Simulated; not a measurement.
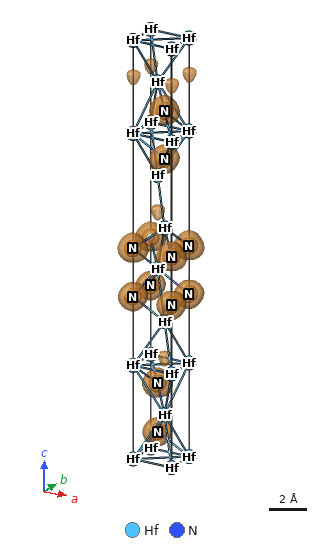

Hf3N2. Isosurface of the electron localisation function at 0.75 (orange), seen slightly off an axis. Core shells and regions of very low density are left out. Sticks mark near contacts.

Space group R3m; a structure from a database of computed crystals, not necessarily the ambient phase; started from the database_160 prototype, which need not be the ambient phase.

Computed with DFT r2SCAN, scalar-relativistic, plane waves, PAW.

In a PAW calculation such maps are meaningful between the atoms, not at the nuclei.

```
Hf N
1.0
     3.18451    0.00000    0.00000
    -1.59225    2.75786    0.00000
     0.00000    0.00000   23.74129
Hf N
9 6
Direct
  0.66667 0.33333 0.33250
  0.33333 0.66667 0.66584
  0.00000 0.00000 0.99917
  0.66667 0.33333 0.11020
  0.33333 0.66667 0.44354
  0.00000 0.00000 0.77687
  0.00000 0.00000 0.22276
  0.66667 0.33333 0.55609
  0.33333 0.66667 0.88942
  0.33333 0.66667 0.05405
  0.00000 0.00000 0.38738
  0.66667 0.33333 0.72072
  0.33333 0.66667 0.16939
  0.00000 0.00000 0.50272
  0.66667 0.33333 0.83605
```

Describe the localisation domains.

Answer. The ELF exceeds this value in six regions wrapped around N (the valence shell of each) and three pockets between the atoms, centred on no nucleus (multi-centre or interstitial), counted in one cell of 15 atoms. Regions shared between cells count once. Along the contacts the grid gives the following. Hf–N (2.23 Å): the ELF peaks at about 0.80 in the valence shell of N, 0.6 Å from its nucleus, and drops to about 0.15 between the two atoms (no shared electron pair shows on this line). Hf–Hf (3.18 Å): the ELF is about 0.20 at the midpoint (no localised pair shows between them).

Metal or insulator at this level of theory?

Answer. It has no gap at the Fermi level in this calculation.

Time and hardware: the r2SCAN cell relaxation behind this (5 atoms in its input) took 16 min of wall time on one thread of Intel Xeon Platinum 8259CL (Skylake/Cascade Lake), with a peak memory of 0.97 GiB. Command: `dft run input.yaml --threads 1 --pin off --max-ram 3072MiB --backend cpu --events-out ev --progress --plain --runs-dir out`. The host was shared with other jobs. The program was a development build.
